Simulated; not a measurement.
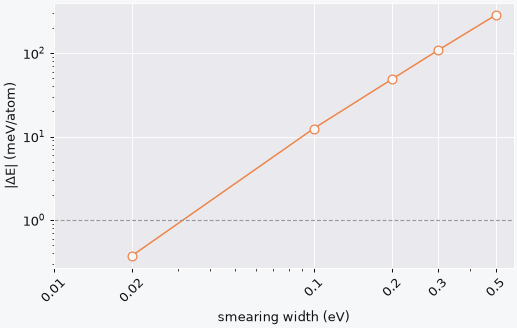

Scan of the smearing width.
ScTe (P6_3/mmc, 4 atoms in the cell); the program, DFT PBE, scalar-relativistic, plane waves, PAW; cutoff 420 eV, 12×12×6 k-mesh, Fermi–Dirac smearing.
ΔE is the free energy less its value at the smallest setting, 0.01 eV.
Dashed lines or grey bands mark the tolerance: 1 meV/atom.
On logarithmic panels, open markers lie below the reference value and filled ones above.

Question: From which setting is the free energy converged to 1 meV/atom?

Answer: The free energy is within 1 meV/atom of the smallest setting's value from 0.02 eV down. It is off by 290 meV/atom at 0.5 eV, 49 meV/atom at 0.2 eV and 12 meV/atom at 0.1 eV (always below it). The free energy falls with the width because it holds the −TS term of the fractional occupations.

Timing: 5 timed runs behind this (PBE single point; inputs of 4 atoms) took 5.1 to 6.2 s of wall time each (median 5.4 s), on 2 threads (processor not recorded). The program was a development build.
